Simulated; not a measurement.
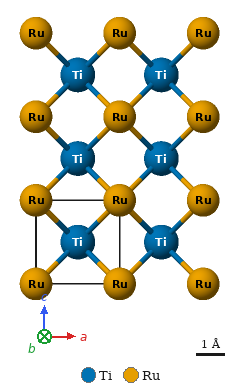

Starting structure of solid TiRu (set up in Pm-3m). The picture is a ball-and-stick view of the cell of the calculation, repeated 2 × 1 × 3 with one cell outlined, seen along the b axis.

These are results of an electronic-structure code, DFT PBE, scalar-relativistic, plane waves, PAW; settings changed, not measurements.

The input:
```yaml
crystal:
  lattice:
    - [3.06699991, 0.0, 0.0]
    - [0.0, 3.06699991, 0.0]
    - [0.0, 0.0, 3.06699991]
  atoms:
    - { symbol: Ti, position: [0.5, 0.5, 0.5] }
    - { symbol: Ru, position: [0.0, 0.0, 0.0] }
basis:
  ecutwfc: 420
kpoints:
  mp_grid: { grid: [18, 18, 18] }
hamiltonian:
  xc: pbe
scf:
  occupations: { method: methfessel_paxton, width: 0.001 }
output:
  forces: true
  eigenvalues: true
  stress: true
relax:
  adjacent_minimum: "off"
  f_tol: 0.01
  max_steps: 80
  cell: { stress_tol: 0.05 }
```

Run as
```bash
dft run input.yaml --threads 1 --pin off --max-ram 2560MiB --backend cpu --events-out ev --progress --plain --runs-dir out
```

Question: What does the optimiser find from here?

Answer: Over 3 accepted moves (4 points after the start) the energy falls by 1.8 meV per atom. All forces vanish by symmetry, so only the cell relaxes. The pressure goes from 3.03 to −0.01 GPa. At 1 point the geometry stayed and the basis and grid were re-selected for the new cell (energy shift of 0.1 meV per atom at most each time). No atom moves by more than 0.005 Å relative to the cell. The volume changes by +1.4 %, with a = b = c 3.067 → 3.081 Å (+0.5 %). Among the contacts that change: Ti1–Ti1 3.067 → 3.081 Å, Ti1–Ru2 2.656 → 2.668 Å. The space group stays Pm-3m (No. 221). Cost: 53 s on 1 thread of AMD EPYC (Zen 3), with other jobs on the host, peak memory 0.43 GiB.
